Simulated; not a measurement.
# Single-point calculation, with input and output: C

- system: C (slab, 8 atoms in the cell)
- method: DFT PBE+D3(BJ), scalar-relativistic, plane waves, PAW, no spin polarisation

The structure derives from an entry of the Crystallography Open Database. It belongs to a series of runs on one base structure; here: (0 0 1) slab cut from the bulk.

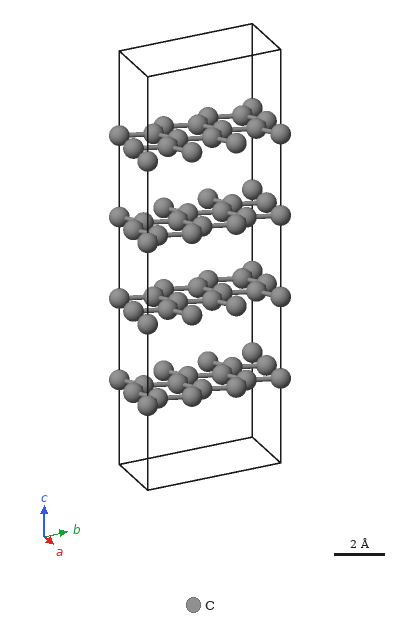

Figure 1. The input geometry (ball-and-stick view of the 2 × 3 repeat of the cell, with the vacuum cut short, seen slightly off an axis). Near neighbours in the crystal (not all of them lie inside the picture): C has 3 C at 1.42 Å.

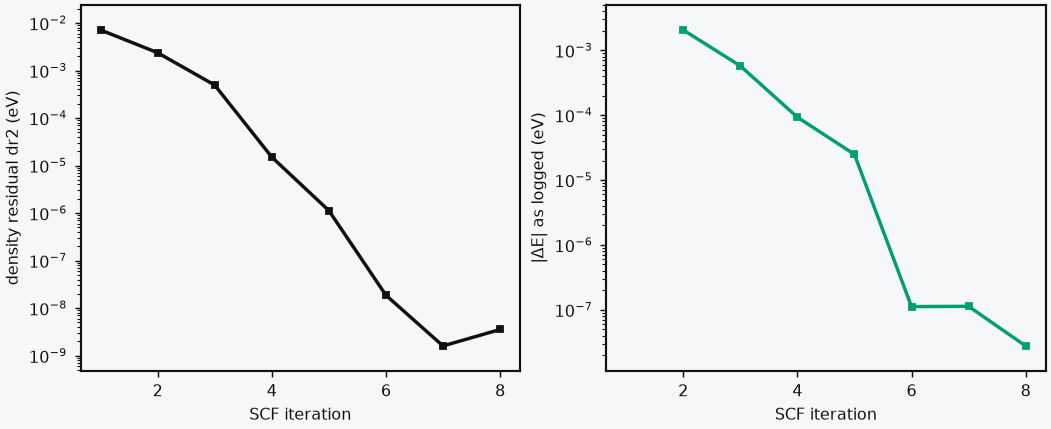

Figure 2. Convergence of the self-consistent field: density residual dr2 and size of the energy change against the SCF iteration. The residual comes down, with one marked jump up, by a factor of about 2, at step 8.

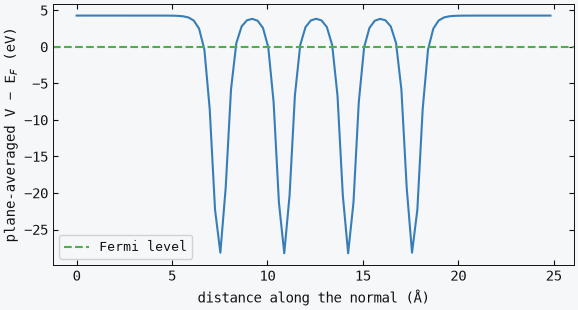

Figure 3. Plane average of the electrostatic potential energy of an electron across the cell, from the Fermi level. The vacuum level lies 4.28 eV above the Fermi level.

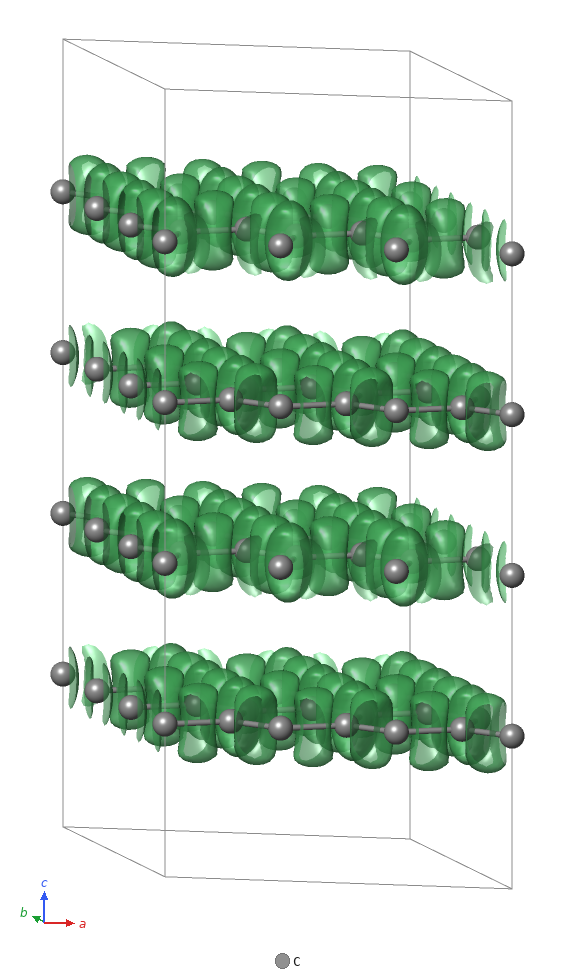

Figure 4. Isosurface of the ELF at 0.7 (green), seen slightly off an axis. Core shells and regions of very low density are left out. Sticks mark near contacts. The ELF exceeds this value in twelve regions between bonded C–C atoms (shared pairs), counted in one cell of 8 atoms. Counts are for one cell; the picture repeats the cell along the surface. Profiles from the grid: C–C (1.42 Å): the ELF peaks at about 0.95 between the atoms (a covalent bond). The fields are those of the smooth PAW valence density.

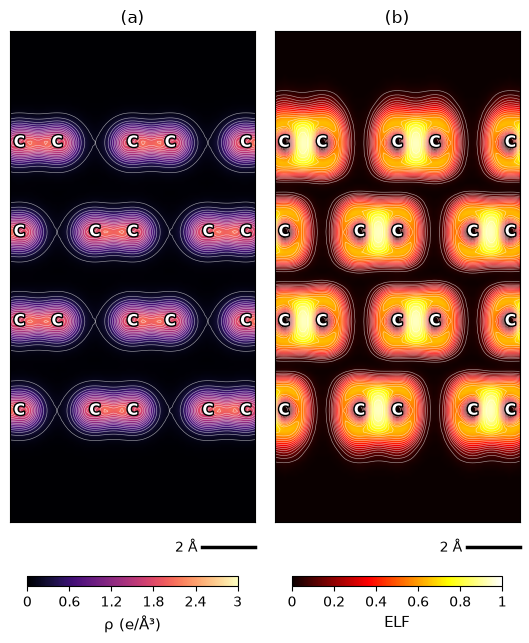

Figure 5. (a) valence charge density (pseudo); (b) electron localisation function on the (110) plane of the calculation cell, a cut from vacuum to vacuum. C–C (1.42 Å): the density is about 2 e/Å³ at the midpoint; the ELF peaks at about 0.95 between the atoms (a covalent bond). The density dies away to nearly zero in the vacuum.

The input and output of the run follow.

## Input
```yaml
crystal:
  lattice:
    - [2.4649796649, 0.0, 0.0]
    - [-1.2324898325, 2.1347350096, 0.0]
    - [0.0, 0.0, 25.1076490523]
  atoms:
    - { symbol: C, position: [0.0, 0.0, 0.2987137593] }
    - { symbol: C, position: [0.6666666667, 0.3333333333, 0.2987137499] }
    - { symbol: C, position: [0.0, 0.0, 0.4329045895] }
    - { symbol: C, position: [0.3333333333, 0.6666666667, 0.4329045802] }
    - { symbol: C, position: [0.0, 0.0, 0.5670954198] }
    - { symbol: C, position: [0.6666666667, 0.3333333333, 0.5670954105] }
    - { symbol: C, position: [0.0, 0.0, 0.7012862501] }
    - { symbol: C, position: [0.3333333333, 0.6666666667, 0.7012862407] }
basis:
  ecutwfc: 420
kpoints:
  mp_grid: { grid: [15, 15, 1] }
hamiltonian:
  xc: pbe
  dispersion: d3bj
scf:
  occupations: { method: gaussian, width: 0.1 }
output:
  forces: true
  stress: true
  eigenvalues: true
  write_density: true
  write_potential: true
  elf: true
  volumetric_format: npy
efield:
  axis: 3
  dipole_correction: true
  ramp_width: 0.04
```

Command:
```bash
dft run input.yaml --threads 1 --pin off --max-ram 2560MiB --backend cpu --events-out ev --progress --plain --runs-dir out
```

## What the program printed
```
Engine: dft, x86_64-unknown-linux-gnu
Pseudopotentials: kind: paw
Pseudopotential: C, paw, valence charge 4, recommended cutoff 420 eV (normal), C.paw
Functional definition: PBE
  parameter kappa = 0.804
  parameter beta = 0.06672455060314922
  exchange = pbe_x(kappa = kappa, mu = beta*pi^2/3)
  correlation = pbe_c(beta = beta)
Crystal: 8 atoms, lattice volume = 132.118 Å³
Basis set: ecut = 420 eV, 2501 PW (Γ), exchange–correlation on 36×36×360 points (8 copies of the dense FFT grid, shifted against one another)
Bands: 24, of which v1, the nominal top of the filled ones, is band 16 counted from 1 (15 counted from 0)
Symmetry: 6 space group operations
k-points: 27 of 225 (time reversal used)
Non-local potential: C, projectors of the file, l = 0: 2, l = 1: 2, l = 2: 1
PAW form: soft (Blöchl's): semilocal exchange-correlation on the pseudo side does not see the compensation charge
PAW one-centre angular grid: C, 110 points (default); XC on 64 Gauss nodes
Initial density: superposition of atomic densities (neutral atoms: chi_scale 0, normalization atom), corrected by the library's trained network
Initial wavefunctions: pseudopotential atomic-orbital guess
Functional: x = pbe(κ = 0.804, μ = 0.2195149727645171), c = pbe(β = 0.06672455060314922)
SCF iter   1: F=—  HF=-2008.553735 eV  |F-HF|=—  |Δ(HF+E_count)|=         —  Δρ=2.23e-3  dr2=7.14e-3  ethr=1.77e-3  p=-0.000 e·Å  D=-4.84e-9 V/Å  ΔV_dip=0.00 eV  dr2_dipole=5.06e-8  V_vac-E_F(+/−)=4.53/4.53 eV  ⟨swp⟩=7.8  Hψ=3615  notcnv=0
efield: sawtooth ramp at fractional position 0.9800 (placed from the atoms, in the widest stretch of the axis that holds none; the zero of the levels goes with the place), width 0.0400; the density the first Hamiltonian is built on has a dipole p = -0.000 e·Å; the dipole correction subtracts the counter field D = -4.84e-9 V/Å, which shifts the + side's vacuum level by +0.00 eV against the − side's; the planar-averaged density in the ramp window peaks in size at 6.4e-5 e/Å³
preconditioner: auto → LDOS  [metal: Δε(μ)=0.038 eV  Ē_g=15.266 eV  σ=0.100 eV  W_gap=0.21  n_scr=16 (ndim 8)  ℏωp=18.3 eV  f_vac=0.460  D(μ)=0.39/eV (n_scr^D=4)  β→1.0]
SCF iter   2: F=—  HF=-2008.555794 eV  |F-HF|=—  |Δ(HF+E_count)|=   2.06e-3  Δρ=7.96e-4  dr2=2.37e-3  ethr=2.23e-5  p=-0.000 e·Å  D=-7.67e-5 V/Å  ΔV_dip=0.00 eV  dr2_dipole=1.70e-7  V_vac-E_F(+/−)=4.19/4.19 eV  ⟨swp⟩=2.5  Hψ=1381  notcnv=0  defer=58
SCF iter   3: F=—  HF=-2008.555217 eV  |F-HF|=—  |Δ(HF+E_count)|=   5.76e-4  Δρ=3.34e-4  dr2=4.94e-4  ethr=7.40e-6  p=0.000 e·Å  D=1.98e-5 V/Å  ΔV_dip=-0.00 eV  dr2_dipole=1.80e-8  V_vac-E_F(+/−)=4.31/4.31 eV  ⟨swp⟩=2.1  Hψ=951  notcnv=0  defer=58
SCF iter   4: F=—  HF=-2008.555124 eV  |F-HF|=—  |Δ(HF+E_count)|=   9.32e-5  Δρ=7.57e-5  dr2=1.51e-5  ethr=1.54e-6  p=0.000 e·Å  D=2.42e-6 V/Å  ΔV_dip=-0.00 eV  dr2_dipole=3.12e-12  V_vac-E_F(+/−)=4.29/4.29 eV  ⟨swp⟩=2.1  Hψ=795  notcnv=0  defer=58
SCF iter   5: F=—  HF=-2008.555149 eV  |F-HF|=—  |Δ(HF+E_count)|=   2.49e-5  Δρ=2.49e-5  dr2=1.13e-6  ethr=4.70e-8  p=0.000 e·Å  D=2.10e-6 V/Å  ΔV_dip=-0.00 eV  dr2_dipole=4.86e-10  V_vac-E_F(+/−)=4.28/4.28 eV  ⟨swp⟩=2.1  Hψ=983  notcnv=0  defer=58
iter 6 met the thresholds in force, and the SCF goes on: an eigenvalue changes by 25.38 meV, over its tolerance of 10.00 meV (output.eigenvalues, Limitations)
SCF iter   6: F=-2008.555149 eV  HF=-2008.555149 eV  |F-HF|=1.33e-7  |Δ(HF+E_count)|=   1.12e-7  Δρ=3.96e-6  dr2=1.87e-8  ethr=3.13e-10  p=-0.000 e·Å  D=-8.66e-8 V/Å  ΔV_dip=0.00 eV  dr2_dipole=1.15e-11  V_vac-E_F(+/−)=4.28/4.28 eV  ⟨swp⟩=16.5  Hψ=5803  notcnv=0
iter 7 met the thresholds in force, and the SCF goes on: an eigenvalue changes by 10.12 meV, over its tolerance of 10.00 meV (output.eigenvalues, Limitations)
SCF iter   7: F=-2008.555149 eV  HF=-2008.555149 eV  |F-HF|=2.64e-8  |Δ(HF+E_count)|=   1.13e-7  Δρ=1.50e-6  dr2=1.60e-9  ethr=5.86e-11  p=0.000 e·Å  D=1.76e-7 V/Å  ΔV_dip=-0.00 eV  dr2_dipole=2.18e-12  V_vac-E_F(+/−)=4.28/4.28 eV  ⟨swp⟩=10.1  Hψ=4415  notcnv=0
Mixer restart at iter 7: flushing history
SCF iter   8: F=-2008.555149 eV  HF=-2008.555149 eV  |F-HF|=3.96e-9  |Δ(HF+E_count)|=   2.77e-8  Δρ=1.32e-6  dr2=3.55e-9  ethr=5.00e-12  p=-0.000 e·Å  D=-2.26e-6 V/Å  ΔV_dip=0.00 eV  dr2_dipole=9.01e-10  V_vac-E_F(+/−)=4.28/4.28 eV  ⟨swp⟩=9.2  Hψ=4154  notcnv=0
SCF 1 converged in 8 iterations: F = -2008.555149 eV  dr2 = 3.55e-9
  greatest PAW one-centre occupation: 0.673 electrons in one spin orbital (limit 2), on the C atom at site 4 (counted from 0), in its partial waves of l = 0
WARN: The output density's exchange-correlation potential varies sharply where the density is thin. Do not read a vacuum level from v_tot or v_xc, or from such a field of the output density. On a cell that repeats whose density bears no net charge and no dipole along the vacuum's axis use v_es (v_loc + v_h of the components); under efield.dipole_correction with no amplitude use v_es + v_field, which holds any external_charges[].barrier, or the levels of the report's work_function block, which leave it out; under a non-zero efield.amplitude the vacuum is tilted and has no level; on a cell that repeats and bears such a dipole with no correction it is tilted too, and efield.dipole_correction with no amplitude gives each side of its ramp a level where efield: is served; in a cell that repeats whose density bears a net charge (total_charge, or a fill off its count) it is curved and has none; of a slab under crystal.periodic whose density bears no net charge use v_es, which has a level on each side, short of where the two are joined; of another it falls or rises all the way out and has none; of a slab beside external_charges read slab_vacuum_level instead, which it has where they leave it neutral. The grid or the basis barely resolves most such structure, and the values can differ between equally converged runs; as a rule a tighter scf.convergence.dr2_threshold does not remove it. Where the density itself ripples (under the LDA too) a higher basis.ecutwfc lessens it. The files hold the spikes' plane waves up to the density's cutoff. Files: v_tot_of_output_density and the like, and their columns of v_z.tsv (output.write_potential); v_xc_of_output_density and the like, and their columns of v_comp_z.tsv (output.write_potential_components). Measured: with its Gaussian average of σ = 0.25 Å subtracted twice, the exchange-correlation potential is over 0.1 eV at 42 of the grid points where the equally averaged density (valence and model cores) is under 1e-3 e/Å³, and 0.357 eV at the most among them, at an averaged density of 5.5e-8 e/Å³. The input density's (outcome.potential() and, of a run that writes arrays, v_tot and v_xc) is over 0.1 eV, so measured, at 42 points of its own thin density, 0.362 eV at the most. See output.write_potential in the manual, Limitations
SCF converged after 8 iterations
an eigenvalue changed by more than its tolerance at an iteration that met the thresholds in force, so the SCF went on 2 times, its first undamped step at iteration 7: the last check found none over its tolerance
Free energy (F): -2008.555149 eV
Harris-Foulkes:  -2008.555149 eV  (|F-HF|=3.96e-9)
Internal energy: -2008.553144 eV  (E = F + TS)
E sigma→0 (E₀):  -2008.554146 eV
Entropy (-TS):   -0.002006 eV (-0.251 meV/atom)
Fermi energy:    1.742767 eV
Dipole field:    D = 0.000047 V/Å  (p = 0.000035 e·Å, saw-weighted, corrected)
Work function:   Φ+ = 4.2797 eV   Φ− = 4.2809 eV
Levels:          The Fermi level and band energies are counted from a zero that moves with the ramp; work functions are not
--- Per-component energies (eV) ---
  E_band       = -236.398639
  E_kinetic    = 727.375991
  E_local      = -18019.619166  (includes V_loc(G=0)·N_el)
  E_nonlocal   = 218.428743
  E_hartree    = 8683.683061
  E_xc         = -384.054953
  E_vxc        = -475.512246  (∫ρ·V_xc dr)
  E_paw        = -794.758784  (= ΣΔE_a)
  E_vpaw       = -54.436423  (= ΣTr[D̂ρ^β])
  E_aug_tail   = 0.000058  (compensation charges beyond the density's cutoff)
  E_efield     = 0.000000  (sawtooth field / dipole correction)
  E_vefield    = 0.000000  (∫n·V_field dr)
  E_ewald      = 7561.489457
  E_disp       = -1.097551  (pairwise vdW)
  E_smearing   = -0.002006  (= −TS)
  E_closure    = 0.000000  (closes the sum)
  Σ components = -2008.555149   (vs F -2008.555149, Δ=0.00e0)
--- Forces (eV/Å), atoms counted from 1 ---
  atom   1  C      0.00000000     0.00000000     0.00762259
  atom   2  C     -0.00000000    -0.00000000    -0.01123633
  atom   3  C      0.00000000     0.00000000    -0.00263126
  atom   4  C     -0.00000000     0.00000000     0.00317746
  atom   5  C      0.00000000     0.00000000     0.00261947
  atom   6  C      0.00000000    -0.00000000    -0.00317477
  atom   7  C      0.00000000    -0.00000000    -0.00763336
  atom   8  C      0.00000000     0.00000000     0.01124138
  max |Σ_I F_I| component: 1.48e-5 eV/Å
--- Stress (GPa, compression-positive) ---
        0.051554      -0.000000      -0.000000
       -0.000000       0.051554       0.000000
       -0.000000       0.000000       0.028390
  P = ⅓ Tr σ = 0.0438 GPa (0.438 kbar)
--- Band table (eV; the first three rows and the last of 27) ---
  k-point 0: bands = ["-17.8817", "-17.8144", "-17.7244", "-17.6465", "-6.6001", "-6.1670", "-5.5809", "-5.0520", "-1.2833", "-1.2833", "-1.2826", "-1.2826", "-1.2716", "-1.2716", "-1.2638", "-1.2638", "5.2623", "5.3939", "6.3420", "7.0646", "7.5099", "9.0003", "9.3980", "10.0852"]
  k-point 1: bands = ["-17.7759", "-17.7091", "-17.6197", "-17.5422", "-6.4717", "-6.0402", "-5.4566", "-4.9304", "-1.7112", "-1.7088", "-1.6965", "-1.6853", "-1.5076", "-1.5058", "-1.4941", "-1.4840", "5.4038", "5.5357", "6.4817", "7.1975", "7.6476", "9.1232", "9.5270", "10.1263"]
  k-point 2: bands = ["-17.4593", "-17.3939", "-17.3062", "-17.2302", "-6.0884", "-5.6619", "-5.0857", "-4.5671", "-2.8478", "-2.8406", "-2.8235", "-2.8062", "-2.0753", "-2.0716", "-2.0579", "-2.0446", "5.8280", "5.9609", "6.9002", "7.5967", "8.0600", "9.4847", "9.8811", "10.1173"]
  k-point 26: bands = ["-10.9147", "-10.8734", "-10.8446", "-10.8446", "-10.8340", "-10.8340", "-10.8164", "-10.7662", "-8.8132", "-8.8131", "-8.8023", "-8.8023", "1.2355", "1.5448", "1.7334", "1.7334", "1.7520", "1.7520", "1.9495", "2.2984", "12.1010", "12.1011", "12.5628", "12.5628"]
```

## Summary

```json
{"quantity": "outcome", "value": "converged"}
{"quantity": "electrons treated", "value": "32"}
{"quantity": "free energy", "value": "−2008.5551 eV"}
{"quantity": "work function, top face", "value": "4.28 eV"}
{"quantity": "work function, bottom face", "value": "4.28 eV"}
{"quantity": "Fermi energy", "value": "1.743 eV"}
{"quantity": "gap on the k-point mesh", "value": "0.02 eV"}
{"quantity": "work function (upper face)", "value": "4.28 eV"}
{"quantity": "largest force (length of the vector)", "value": "0.011 eV/Å"}
{"quantity": "hardware", "value": "1 thread of AMD EPYC (Zen 3), 32 GiB of memory available, shared host"}
{"quantity": "wall time", "value": "13 s"}
{"quantity": "peak memory", "value": "0.41 GiB"}
```

The program warns: the exchange-correlation potential is rough where the density is thin.
